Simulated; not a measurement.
A series of calculations on LiCl

Part 1: Vibrations

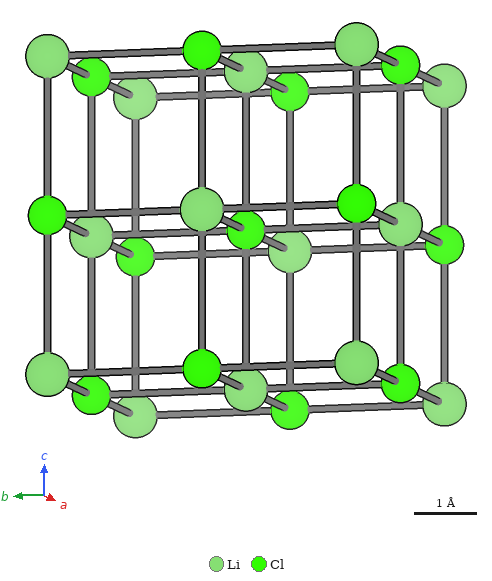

Lattice vibrations of solid LiCl relaxed at −1 GPa, at the zone centre. The picture is a ball-and-stick view of the conventional cell (4 times the calculation's cell), seen from a free direction. Lengths and directions refer to the drawn axes.

Method: DFT PBE, scalar-relativistic, plane waves, PAW. Settings: plane-wave cutoff 420 eV; k-point mesh 8 × 8 × 8; occupations fixed; target pressure -1 GPa; no spin polarisation.

Frequencies are those without the non-analytic (LO–TO) term.

Q: Which optical modes does it have, at what frequencies, and is it stable there?

A: The calculation's cell holds 2 atoms, so there are 3 optical modes, in 1 level. The optical modes span T₁u. No level is unstable.

```tsv
level	symmetry	frequency (cm⁻¹)	activity
1	T₁u	142	infrared-active
```

The displacement patterns (one member of each degenerate set):

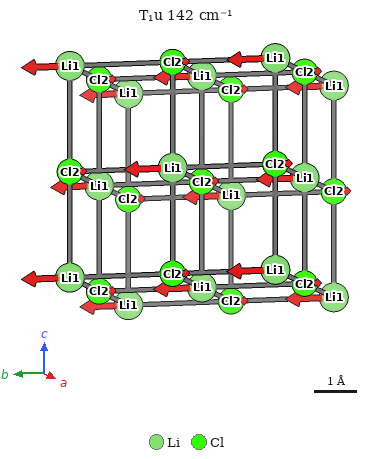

Part 2: Vibrations

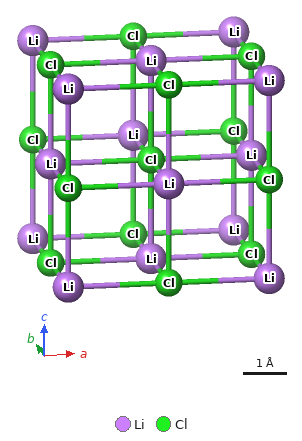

Lattice vibrations of crystalline LiCl relaxed at 12 GPa, space group Fm-3m (No. 225), at the zone centre. Style: ball-and-stick. Shown: the conventional cell (4 times the calculation's cell), slightly off an axis. Lengths and directions refer to the drawn axes.

These are results of DFT PBE, scalar-relativistic, plane waves, PAW, not measurements.

Input file:
```yaml
crystal:
  lattice:
    - [0.0, 2.3852485608, 2.3852485608]
    - [2.3852485608, 0.0, 2.3852485608]
    - [2.3852485608, 2.3852485608, 0.0]
  atoms:
    - { symbol: Li, position: [0.0, 0.0, 0.0] }
    - { symbol: Cl, position: [0.5, 0.5, 0.5] }
basis:
  ecutwfc: 420
kpoints:
  mp_grid: { grid: [8, 8, 8] }
hamiltonian:
  xc: pbe
scf:
  occupations: { method: fixed }
output:
  eigenvalues: true
phonons:
  method: dfpt
  dielectric: true
  rigid_motions: translations
  eigenvectors: true
```

Launched with:
```bash
dft run input.yaml --threads 1 --pin off --max-ram 1228MiB --backend cpu --events-out ev --progress --plain --runs-dir out
```

Frequencies are those without the non-analytic (LO–TO) term.

**Which optical modes does it have, at what frequencies, and is it stable there?**

The calculation's cell holds 2 atoms, so there are 3 optical modes, in 1 level. The optical modes span T₁u. No level is unstable.

```csv
level,symmetry,frequency (cm⁻¹),activity
1,T₁u,325,infrared-active
```

The displacement patterns (one member of each degenerate set):

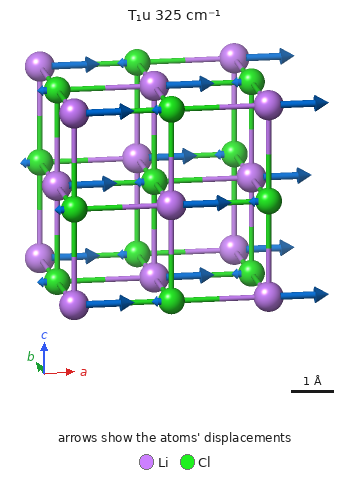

Part 3: One mode

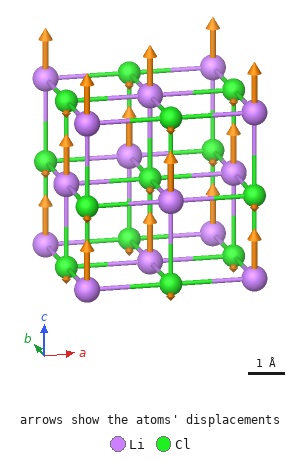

One vibrational mode of solid LiCl relaxed at 9 GPa at the zone centre. The orange arrows give the relative displacements of the atoms. Style: ball-and-stick. Shown: the conventional cell (4 times the calculation's cell), slightly off an axis. Lengths and directions refer to the drawn axes.

Computed with an electronic-structure code, DFT PBE, scalar-relativistic, plane waves, PAW. Settings: plane-wave cutoff 420 eV; k-point mesh 8 × 8 × 8; occupations fixed; target pressure 9 GPa; no spin polarisation.

Frequencies are those without the non-analytic (LO–TO) term.

Give the symmetry, activity and frequency of this mode.

This is the T₁u mode (triply degenerate; one member of the set is drawn) at 296 cm⁻¹, the only optical level, infrared-active by symmetry. The Li sublattice moves against the Cl sublattice, along c; it stretches short Cl–Li bonds (2.42 Å); the kinetic energy is shared as Li 84 %, Cl 16 %. Its infrared intensity is 16 (D/Å)²/amu for the set. The value is the transverse one; the longitudinal partner lies at 459 cm⁻¹.

Cost: 3 timed runs behind this (PBE phonon) took 11 to 16 s of wall time each, on one thread (processor not recorded). The program was a development build.
